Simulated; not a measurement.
# TaAlO4: band-structure calculation (part 2 of 2)

The same run, continued: TaAlO4 (Cmmm, 6 atoms in the cell); DFT, HSE06, plane waves, PAW, no spin polarisation; cutoff 420 eV, 4×4×6 k-mesh, fixed occupations. The structure derives from a Materials Project entry. The geometry comes from this level: r2SCAN.

Geometry of the input (Å; fractional positions):
```
3.1898  -3.2480  0.0000
3.1898  3.2480  0.0000
0.0000  0.0000  2.9871
Ta 0.0000  0.0000  0.0000
Al 0.5000  0.5000  0.5000
O  0.6917  0.6917  0.0000
O  0.7986  0.2014  0.5000
O  0.2014  0.7986  0.5000
O  0.3083  0.3083  0.0000
```

```
hybrid outer 3: dexx = +2.543e-10 eV, tail = 1.65e-10 eV, Δε = 5.08e-5 eV (about 7.59e-6 eV left of the loop's levels), ΔF = 1.76e-4 eV/Å (tail 2.44e-4)
the search or the solves at the SCF's close seem to have found levels that the self-consistency loop had missed (the run counts 1). By its estimate they hold under 1e-12 electrons; where the run keeps them, the occupations were computed again with them
NSCF: frozen V_eff on 9 k-points
hybrid SCF converged: 3 outer / 14 inner (+4 warm-up), last move |dexx| = 2.54e-10 eV, tail = 1.65e-10 eV
Stability not checked: this state was not tested for a lower state beside it, because the functional holds exact exchange (a hybrid, or Hartree-Fock), whose exchange loop this test does not read (fock_operator; see scf.lower_state_search)
Free energy (F): -12747.213347 eV
Frozen-core exchange: fock
Harris-Foulkes:  -12747.213347 eV  (|F-HF|=2.00e-11)
Internal energy: -12747.213347 eV  (E = F + TS)
E sigma→0 (E₀):  -12747.213347 eV
Fermi energy:    8.308383 eV
--- Per-component energies (eV) ---
  E_band       = -263.524462
  E_kinetic    = 1099.275733
  E_local      = -2237.094390  (includes V_loc(G=0)·N_el)
  E_nonlocal   = 211.633457
  E_hartree    = 807.665292
  E_xc         = -444.655563
  E_vxc        = -487.077160  (∫ρ·V_xc dr)
  E_exx        = -118.698866  (= α·E_x^exact, valence–valence)
  E_paw        = -9489.403365  (= ΣΔE_a)
  E_vpaw       = -228.204714  (= ΣTr[D̂ρ^β])
  E_aug_tail   = 0.009793  (compensation charges beyond the density's cutoff)
  E_ewald      = -2572.440966
  E_core_change = -3.504473  (= ΣΔE_core)
  E_smearing   = -0.000000  (= −TS)
  E_closure    = 0.000001  (closes the sum)
  Σ components = -12747.213347   (vs F -12747.213347, Δ=0.00e0)
--- Forces (eV/Å), atoms counted from 1 ---
  atom   1  Ta     0.00000000    -0.00000000     0.00000000
  atom   2  Al     0.00000000    -0.00000000     0.00000000
  atom   3  O      0.09582934     0.00000000     0.00000000
  atom   4  O     -0.00000000    -0.22600348     0.00000000
  atom   5  O      0.00000000     0.22600348     0.00000000
  atom   6  O     -0.09582934    -0.00000000     0.00000000
  max |Σ_I F_I| component: 2.78e-17 eV/Å
--- Stress (GPa, compression-positive) ---
       -1.461007      -0.000000       0.000000
       -0.000000      -0.812841      -0.000000
        0.000000      -0.000000      -0.934062
  P = ⅓ Tr σ = -1.0693 GPa (-10.693 kbar)
--- Band table (eV; the first three rows and the last of 28) ---
  k-point 0: bands = ["-62.8228", "-28.0844", "-27.8952", "-27.7651", "-12.5242", "-10.6484", "-10.3240", "-9.4830", "0.6026", "2.6692", "2.6940", "2.8374", "4.0489", "5.2714", "5.4812", "6.1450", "7.0555", "7.7728", "7.8504", "8.3084", "11.7971", "14.2321", "15.0250", "15.9852", "18.6707"]
  k-point 1: bands = ["-62.8132", "-28.0353", "-27.9993", "-27.8771", "-12.1390", "-10.6244", "-10.5231", "-9.4048", "1.0517", "2.5513", "2.7336", "3.0268", "4.5542", "4.8231", "4.9286", "5.9503", "5.9904", "7.4826", "7.7013", "8.0074", "12.6908", "14.3081", "14.7315", "17.1660", "18.2990"]
  k-point 2: bands = ["-62.7938", "-28.4397", "-27.9344", "-27.8408", "-11.3059", "-11.2026", "-10.3444", "-9.2402", "1.8646", "2.3175", "2.8330", "3.5930", "3.9920", "4.0422", "4.5919", "5.4212", "5.7268", "7.0165", "7.1164", "7.4055", "14.0608", "14.2968", "14.5016", "18.4536", "18.4889"]
  k-point 27: bands = ["-62.7841", "-28.6452", "-27.8858", "-27.8280", "-11.6051", "-10.5790", "-10.2766", "-9.2544", "1.6865", "1.7785", "1.8084", "3.1492", "3.5003", "3.7128", "5.9718", "6.5976", "6.9346", "6.9613", "7.3269", "7.6480", "13.3667", "13.6002", "14.8191", "18.6121", "19.5099"]
```

## File bands.tsv
```
# k_distance	band_0	band_1	band_2	band_3	band_4	band_5	band_6	band_7	band_8	band_9	band_10	band_11	band_12	band_13	band_14	band_15	band_16	band_17	band_18	band_19	band_20	band_21	band_22	band_23	band_24
# fermi_ev = 8.308383
# lock_threshold_ev = 1e-6
# [0, 0, 0] at k_distance = 0.000000
# [-0.5, 0.5, 0] at k_distance = 0.967240
# [-0.491124679, 0.508875321, 0] at k_distance = 0.984722
# [0.491124679, 0.491124679, 0] at k_distance = 2.340411
# [0, 0, 0.5] at k_distance = 3.769378
# [0.491124679, 0.491124679, 0.5] at k_distance = 4.736776
# [-0.491124679, 0.508875321, 0.5] at k_distance = 6.092465
# [-0.5, 0.5, 0.5] at k_distance = 6.109947
# [0, 0.5, 0] at k_distance = 7.367912
# levels_relative_to = fermi_ev
# free_energy_ev = -12747.213347
# largest_residual_norms_ev = 1.947e-4 1.261e-4 1.849e-4 1.998e-4 2.535e-4 2.951e-4 2.753e-4 3.064e-4 1.453e-3 1.707e-3 1.284e-3 1.044e-3 1.205e-3 1.647e-3 1.682e-3 1.773e-3 2.046e-3 1.444e-3 2.131e-3 1.273e-3 1.028e-3 1.352e-3 1.528e-3 1.904e-3 1.014e-3
0.000000	-71.131176	-36.392826	-36.203537	-36.073528	-20.832564	-18.956771	-18.632419	-17.791412	-7.705819	-5.639187	-5.614375	-5.470967	-4.259517	-3.036962	-2.827225	-2.163403	-1.252919	-0.535624	-0.458008	0.000000	3.488683	5.923733	6.716570	7.676843	10.362310
0.967240	-71.131117	-36.398708	-36.209563	-36.073646	-20.325158	-19.305090	-18.796072	-17.933097	-7.714276	-5.563209	-5.551709	-4.301929	-3.395532	-3.183673	-2.482570	-2.295193	-1.749427	-1.464348	-1.342606	-1.044057	3.856433	6.001345	7.088527	8.603293	10.807058
0.984722	-71.131117	-36.398704	-36.209559	-36.073655	-20.325353	-19.304237	-18.795950	-17.934252	-7.712833	-5.561613	-5.551668	-4.304428	-3.394600	-3.182533	-2.488671	-2.288636	-1.749750	-1.470791	-1.334983	-1.049269	3.856185	6.000656	7.087649	8.606122	10.806975
2.340411	-71.131117	-36.398704	-36.209559	-36.073655	-20.325353	-19.304237	-18.795950	-17.934252	-7.712833	-5.561613	-5.551668	-4.304428	-3.394600	-3.182533	-2.488671	-2.288636	-1.749750	-1.470791	-1.334983	-1.049269	3.856185	6.000656	7.087649	8.606122	10.806975
3.769378	-71.092526	-36.956075	-36.190981	-36.130891	-19.789828	-19.012711	-18.749770	-17.461886	-6.577961	-5.763187	-5.257318	-5.123431	-4.879623	-3.537071	-3.453539	-2.820871	-2.769210	-2.707178	-1.021757	-1.016122	5.846229	6.306287	6.331757	10.227384	10.862335
4.736776	-71.092453	-36.953559	-36.194181	-36.136356	-19.913350	-18.886471	-18.585095	-17.564193	-6.634691	-6.515141	-6.497571	-5.158307	-4.808144	-4.595343	-2.337552	-1.711704	-1.373863	-1.348386	-0.986228	-0.660771	5.057978	5.291675	6.510590	10.304404	11.205511
6.092465	-71.092453	-36.953559	-36.194181	-36.136356	-19.913350	-18.886471	-18.585095	-17.564193	-6.634691	-6.515141	-6.497571	-5.158307	-4.808144	-4.595343	-2.337552	-1.711704	-1.373863	-1.348386	-0.986228	-0.660771	5.057978	5.291675	6.510590	10.304404	11.205511
6.109947	-71.092453	-36.953560	-36.194184	-36.136369	-19.913444	-18.887396	-18.584965	-17.562805	-6.621866	-6.529920	-6.499941	-5.159202	-4.808068	-4.595602	-2.336611	-1.710831	-1.373831	-1.347113	-0.981522	-0.660398	5.058325	5.291843	6.510694	10.303766	11.201541
7.367912	-71.131154	-36.396121	-36.206516	-36.073594	-20.316514	-19.449394	-18.585106	-18.075134	-7.306795	-5.564683	-5.164186	-4.385618	-3.714872	-3.528651	-2.577229	-2.360359	-2.280427	-1.535577	-0.928644	-0.772181	3.860478	5.743045	6.523334	9.886134	10.106409
```

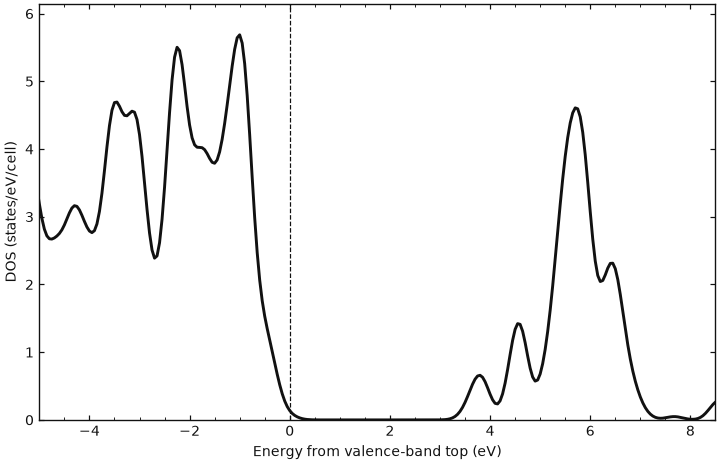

Fig. 1: Density of states (the curve is built from the levels of the k mesh with Gaussians 0.4 eV wide, which also blur the band edges), with energies from the valence-band top. There is a gap of 3.49 eV on the k-point mesh. Small ripples come from the finite k-point mesh.

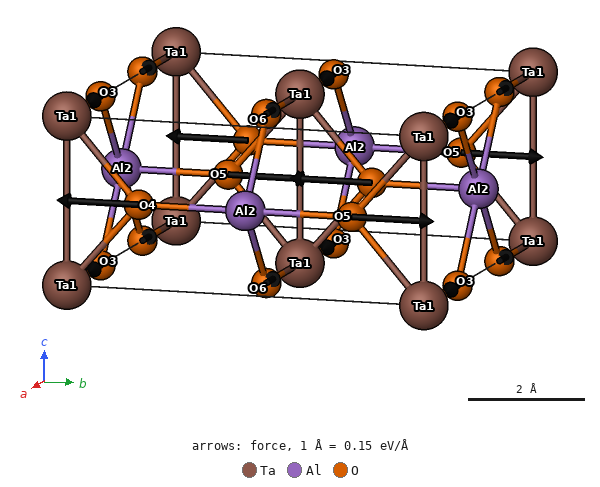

Fig. 2: Forces on the atoms as black arrows (ball-and-stick view of the cell 2 times as large as that of the calculation, set on its symmetry axes, seen slightly off an axis; atoms are numbered from 1 in the order of the input). The largest act on O4, O5 (0.23 eV/Å); O3, O6 (0.10 eV/Å). The geometry is not a stationary point of this energy.

## Results in brief

| quantity | value |
| --- | --- |
| outcome | converged |
| space group (tolerance 0.01 Å) | Cmmm (65) |
| electrons treated | 40 |
| free energy | −12747.2133 eV |
| Fermi energy | 8.308 eV |
| gap on the k-point mesh | 3.49 eV |
| pressure | −1.07 GPa |
| largest force (length of the vector) | 0.226 eV/Å |
| wall time | 1.8 min (CPU time 6 min) |
| peak memory | 1.7 GiB |

The program warns: the exchange loop's threshold is looser than advised for the stress; the SCF threshold is looser than advised for the printed stress. Spin–orbit coupling is left out, which matters for Ta.

Hardware used: 4 threads of AMD EPYC (Zen 3). The host was shared, and the program was a development build.
